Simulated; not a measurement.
## Single-point calculation of RhTe$_{2}$

System: RhTe$_{2}$ (3 atoms in the cell).
Method: DFT PBEsol, scalar-relativistic, plane waves, PAW, no spin polarisation.

The structure derives from an entry of the Crystallography Open Database. It belongs to a series of runs on one base structure; here: a random strain and shift of atoms within the space group. Figures and captions count atoms from 1; the log counts them from 0 in places.

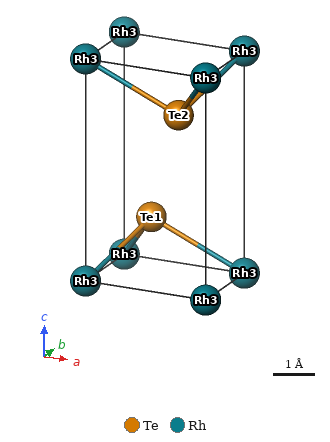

The structure as given in the input (ball-and-stick view of the cell of the calculation, seen slightly off an axis; atoms are numbered from 1 in the order of the input). Near neighbours in the crystal (not all of them lie inside the picture): Te has 3 Rh at 2.73 Å; Rh has 6 Te at 2.73 Å.

**Input file**
```yaml
crystal:
  lattice:
    - [4.1266625901, 0.0, 0.0]
    - [-2.0633312951, 3.573794636, 0.0]
    - [0.0, 0.0, 5.6140652]
  atoms:
    - { symbol: Te, position: [0.3333333333, 0.6666666667, 0.2364168776] }
    - { symbol: Te, position: [0.6666666667, 0.3333333333, 0.7635831224] }
    - { symbol: Rh, position: [0.0, 0.0, 0.0] }
basis:
  ecutwfc: 420
kpoints:
  mp_grid: { grid: [12, 12, 8] }
hamiltonian:
  xc: pbesol
scf:
  occupations: { method: gaussian, width: 0.1 }
output:
  forces: true
  stress: true
  eigenvalues: true
  populations: true
```

Run on 1 thread of an x86-64 CPU, shared host.

Launch command:
```bash
dft run input.yaml --threads 1 --pin off --max-ram 1331MiB --backend cpu --events-out ev --progress --plain --runs-dir out
```

**Log**
```
Engine: dft, x86_64-unknown-linux-gnu
Pseudopotentials: kind: paw
Pseudopotential: Te, paw, valence charge 16, recommended cutoff 420 eV (normal), Te.paw
Pseudopotential: Rh, paw, valence charge 17, recommended cutoff 420 eV (normal), Rh.paw
Functional definition: PBEsol
  exchange = pbesol_x
  correlation = pbesol_c
Crystal: 3 atoms, lattice volume = 82.795 Å³
Basis set: ecut = 420 eV, 1615 PW (Γ), exchange–correlation on 60×60×80 points (8 copies of the dense FFT grid, shifted against one another)
Bands: 30, of which v1, the nominal top of the filled ones, is band 25 counted from 1 (24 counted from 0)
Symmetry: 12 space group operations
Space group: P-3m1 (ITA 164), of the structure as read, at distance tolerance 4.4e-5 Å
k-points: 131 of 1152
Non-local potential: Te, projectors of the file, l = 0: 2, l = 1: 2, l = 2: 2, l = 3: 2
Non-local potential: Rh, projectors of the file, l = 0: 3, l = 1: 2, l = 2: 2, l = 3: 1
PAW form: soft (Blöchl's): semilocal exchange-correlation on the pseudo side does not see the compensation charge
PAW frozen core: Te, regenerated for the run's functional, and the local potential with it (the file was generated under x = pbe(κ = 0.804, μ = 0.2195149727645171), c = pbe(β = 0.06672455060314922))
PAW frozen core: Rh, regenerated for the run's functional, and the local potential with it (the file was generated under x = pbe(κ = 0.804, μ = 0.2195149727645171), c = pbe(β = 0.06672455060314922))
PAW one-centre angular grid: Te, 590 points (default); XC on 64 Gauss nodes
PAW one-centre angular grid: Rh, 590 points (default); XC on 64 Gauss nodes
Initial density: superposition of atomic densities (neutral atoms: chi_scale 0, normalization atom), corrected by the library's trained network
Initial wavefunctions: pseudopotential atomic-orbital guess
Functional: x = pbesol(κ = 0.804, μ = 0.12345679012345678), c = pbesol(β = 0.046)
SCF iter   1: F=—  HF=-20142.646950 eV  |F-HF|=—  |Δ(HF+E_count)|=         —  Δρ=3.69e-3  dr2=1.11e-2  ethr=1.77e-3  ⟨swp⟩=6.3  Hψ=16939  notcnv=0
preconditioner: auto → LDOS  [metal: Δε(μ)=0.005 eV  Ē_g=8.111 eV  σ=0.100 eV  W_gap=0.03  n_scr=22 (ndim 8)  ℏωp=18.7 eV  f_vac=0.038  D(μ)=2.33/eV (n_scr^D=22)  β→1.0]
SCF iter   2: F=—  HF=-20142.646497 eV  |F-HF|=—  |Δ(HF+E_count)|=   4.53e-4  Δρ=1.74e-3  dr2=2.48e-3  ethr=2.27e-5  ⟨swp⟩=2.0  Hψ=8128  notcnv=0  defer=119
SCF iter   3: F=—  HF=-20142.645617 eV  |F-HF|=—  |Δ(HF+E_count)|=   8.80e-4  Δρ=6.29e-4  dr2=4.23e-4  ethr=5.07e-6  ⟨swp⟩=2.0  Hψ=6470  notcnv=0  defer=119
SCF iter   4: F=—  HF=-20142.645507 eV  |F-HF|=—  |Δ(HF+E_count)|=   1.09e-4  Δρ=2.16e-4  dr2=6.03e-5  ethr=8.64e-7  ⟨swp⟩=2.0  Hψ=6463  notcnv=0  defer=119
SCF iter   5: F=—  HF=-20142.645496 eV  |F-HF|=—  |Δ(HF+E_count)|=   1.16e-5  Δρ=4.58e-5  dr2=1.08e-6  ethr=1.23e-7  ⟨swp⟩=2.6  Hψ=6293  notcnv=0  defer=119
SCF iter   6: F=—  HF=-20142.645496 eV  |F-HF|=—  |Δ(HF+E_count)|=   3.22e-7  Δρ=1.57e-5  dr2=1.53e-7  ethr=2.21e-9  ⟨swp⟩=2.0  Hψ=6469  notcnv=0  defer=119
SCF iter   7: F=-20142.645496 eV  HF=-20142.645496 eV  |F-HF|=6.00e-9  |Δ(HF+E_count)|=   4.55e-8  Δρ=2.76e-6  dr2=4.18e-9  ethr=2.04e-10  ⟨swp⟩=9.8  Hψ=16740  notcnv=0
SCF 1 converged in 7 iterations: F = -20142.645496 eV  dr2 = 4.18e-9
  greatest PAW one-centre occupation: 1.000 electrons in one spin orbital (limit 2), on the Rh atom at site 2 (counted from 0), in its partial waves of l = 0
```

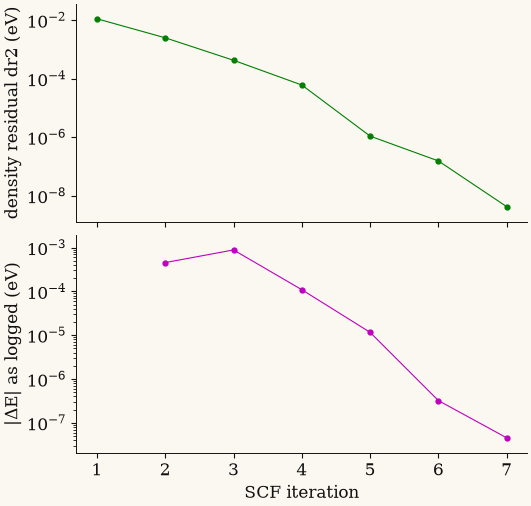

Convergence of the self-consistent field: density residual dr2 and size of the energy change against the SCF iteration. The residual falls at every step.

```
SCF converged after 7 iterations
Free energy (F): -20142.645496 eV
Harris-Foulkes:  -20142.645496 eV  (|F-HF|=6.00e-9)
Internal energy: -20142.633749 eV  (E = F + TS)
E sigma→0 (E₀):  -20142.639623 eV
Entropy (-TS):   -0.011747 eV (-3.916 meV/atom)
Fermi energy:    10.133441 eV
--- Per-component energies (eV) ---
  E_band       = -751.993712
  E_kinetic    = 932.757736
  E_local      = -5234.691245  (includes V_loc(G=0)·N_el)
  E_nonlocal   = -257.681649
  E_hartree    = 2663.180980
  E_xc         = -465.331487
  E_vxc        = -483.681720  (∫ρ·V_xc dr)
  E_paw        = -12695.017258  (= ΣΔE_a)
  E_vpaw       = -1035.062317  (= ΣTr[D̂ρ^β])
  E_aug_tail   = 0.000481  (compensation charges beyond the density's cutoff)
  E_ewald      = -5086.877138
  E_core_change = 1.025830  (= ΣΔE_core)
  E_smearing   = -0.011747  (= −TS)
  E_closure    = -0.000000  (closes the sum)
  Σ components = -20142.645496   (vs F -20142.645496, Δ=0.00e0)
--- Forces (eV/Å), atoms counted from 1 ---
  atom   1  Te     0.00000000     0.00000000    -0.58333088
  atom   2  Te    -0.00000000    -0.00000000     0.58333088
  atom   3  Rh     0.00000000     0.00000000     0.00000000
  max |Σ_I F_I| component: 5.26e-31 eV/Å
--- Stress (GPa, compression-positive) ---
      -10.094084       0.000000      -0.000000
        0.000000     -10.094084       0.000000
        0.000000       0.000000      -6.619532
  P = ⅓ Tr σ = -8.9359 GPa (-89.359 kbar)
--- Band table (eV; the first three rows and the last of 131) ---
  k-point 0: bands = ["-67.6724", "-35.6479", "-35.6479", "-35.5354", "-26.6150", "-26.6150", "-26.6136", "-26.6126", "-26.6019", "-26.6019", "-26.5868", "-26.5868", "-26.5836", "-26.5836", "-2.2962", "0.1344", "5.2603", "6.2955", "6.2955", "8.4398", "8.4398", "9.4555", "10.4374", "10.4374", "11.7083", "12.2744", "12.2744", "14.1432", "15.4757", "17.0145"]
  k-point 1: bands = ["-67.6724", "-35.6479", "-35.6479", "-35.5354", "-26.6147", "-26.6147", "-26.6136", "-26.6126", "-26.6024", "-26.6024", "-26.5869", "-26.5869", "-26.5834", "-26.5834", "-2.2478", "0.0082", "5.4649", "6.3044", "6.3044", "8.4367", "8.4367", "9.4327", "10.3755", "10.3755", "11.4205", "12.3644", "12.3644", "14.2122", "15.7455", "16.9288"]
  k-point 2: bands = ["-67.6724", "-35.6479", "-35.6479", "-35.5354", "-26.6137", "-26.6137", "-26.6137", "-26.6126", "-26.6036", "-26.6036", "-26.5869", "-26.5869", "-26.5832", "-26.5832", "-2.1117", "-0.2990", "5.9972", "6.3262", "6.3262", "8.4294", "8.4294", "9.3323", "10.2397", "10.2397", "10.7954", "12.5749", "12.5749", "14.4680", "16.2533", "16.7294"]
  k-point 130: bands = ["-67.6722", "-35.6502", "-35.6502", "-35.5352", "-26.6149", "-26.6149", "-26.6130", "-26.6055", "-26.6055", "-26.6055", "-26.5857", "-26.5843", "-26.5843", "-26.5819", "-0.5290", "-0.5290", "5.7644", "5.7644", "6.1572", "7.6411", "7.8087", "7.8087", "8.6749", "9.2492", "9.2492", "12.7490", "12.7490", "17.1690", "17.1690", "17.5351"]
--- Löwdin populations: 3 sites ---
  site symbol       q [e]
     0     Te     15.9044
     1     Te     15.9044
     2     Rh     16.9930
  spilling = 0.004044 (of n_electrons = 49.000000)
```

**File populations.tsv**
```
# site	symbol	l	j	q
# orbitals = lowdin
# n_electrons = 49.000000
# spilling = 0.004044
0	Te	0_5S	-	1.869845
0	Te	1_5P	-	4.035591
0	Te	2_4D	-	9.998977
1	Te	0_5S	-	1.869845
1	Te	1_5P	-	4.035591
1	Te	2_4D	-	9.998977
2	Rh	0_4S	-	1.993629
2	Rh	0_5S	-	0.634146
2	Rh	1_4P	-	5.996838
2	Rh	2_4D	-	8.368414
```

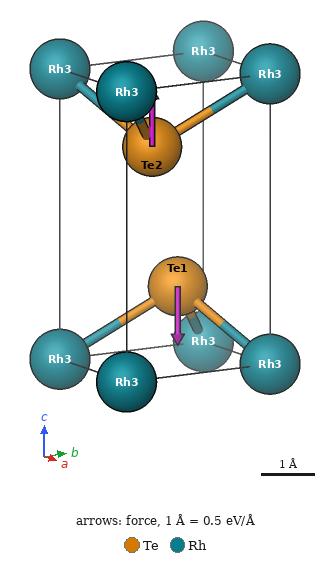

Forces on the atoms as pink arrows (ball-and-stick view of the cell of the calculation, seen slightly off an axis; atoms are numbered from 1 in the order of the input). The largest act on Te1, Te2 (0.58 eV/Å). The geometry is not a stationary point of this energy.

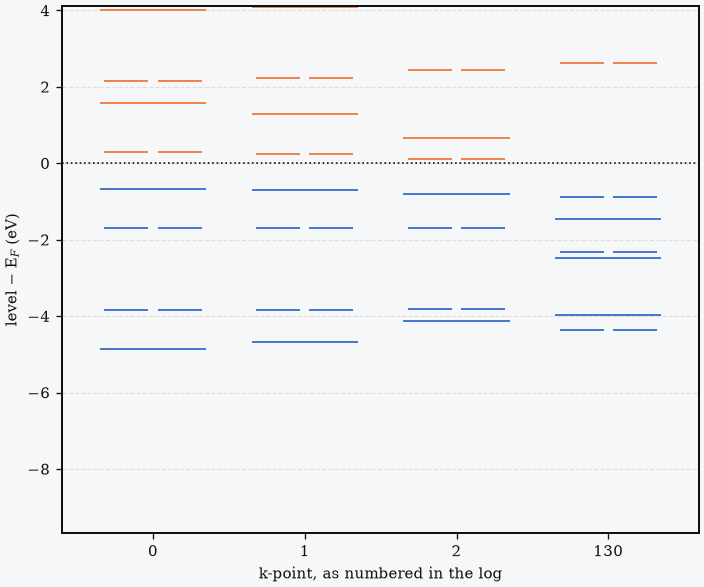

Kohn–Sham levels near the Fermi level (dotted) at the few k-points that the log prints; levels within 0.02 eV of each other stand side by side. The system is metallic on the full mesh.

**Results in brief**

```tsv
quantity	value
outcome	converged
space group (tolerance 0.01 Å)	P-3m1 (164)
electrons treated	49
free energy	−20142.6455 eV
Fermi energy	10.133 eV
gap on the k-point mesh	none (metallic)
pressure	−8.94 GPa
largest force (length of the vector)	0.583 eV/Å
wall time	44 s
peak memory	0.53 GiB
```

The cell is under a tension of 8.9 GPa at this level, so it is not at its equilibrium volume.
